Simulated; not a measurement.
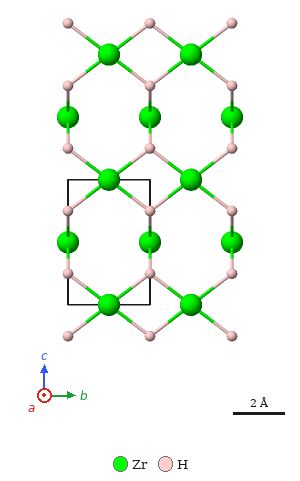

Solid ZrH (P4_2/mmc): the ratio of the cell's length along z to its lengths across, counted as 1 for the reference, is changed at fixed volume (a c/a path), with the atoms kept at their fractional coordinates. x, y and z are the Cartesian axes of the input. The picture shows the reference cell. A ball-and-stick model of the cell of the calculation, repeated 2 × 2 × 2 with one cell outlined, seen along the a axis.

Theory: DFT LDA, scalar-relativistic, plane waves, PAW. Settings: plane-wave cutoff 420 eV; k-point mesh 16 × 16 × 12; occupations gaussian; smearing width 0.15 eV; no spin polarisation. Energies (free energies at the smearing named) are counted from the cell as listed in its source, which wasn't relaxed.

```
CELL_PARAMETERS angstrom
3.24279 0.00000 0.00000
0.00000 3.24279 0.00000
0.00000 0.00000 4.94800
ATOMIC_POSITIONS crystal
Zr 0.00000 0.50000 0.00000
Zr 0.50000 0.00000 0.50000
H 0.00000 0.00000 0.75000
H 0.00000 0.00000 0.25000
```

**Predict the energy profile (the relative ratio: 0.85, 0.92, 0.96, 1.00, 1.05, 1.10, 1.20).**

| axial ratio over its reference value | ΔE (meV/atom) |
| --- | --- |
| 0.85 | 29.9 |
| 0.92 | 16.0 |
| 0.96 | 6.2 |
| 1.00 | 0.0 |
| 1.05 | 0.3 |
| 1.10 | 10.4 |
| 1.20 | 58.4 |

Of the computed points the lowest is at the relative ratio 1.00, 0.0 meV/atom. The end points stand at 29.9 meV/atom (0.85) and 58.4 meV/atom (1.20). The unrelaxed reference is under a pressure of −5.1 GPa. The distortion keeps the space group P4_2/mmc. At the relative ratio 1.20 the cell of the drawing goes a 3.243 → 3.052 Å, b 3.243 → 3.052 Å, c 4.948 → 5.587 Å.

The computed profile:

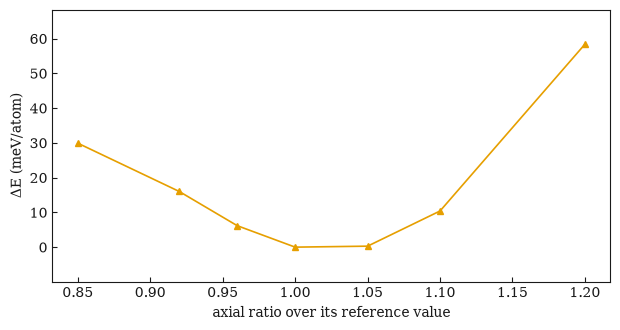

Timing: 7 of the runs behind this (LDA single point; inputs of 4 atoms) took 16 to 18 s of wall time each (median 16 s), on one thread (processor not recorded). The program was a development build.
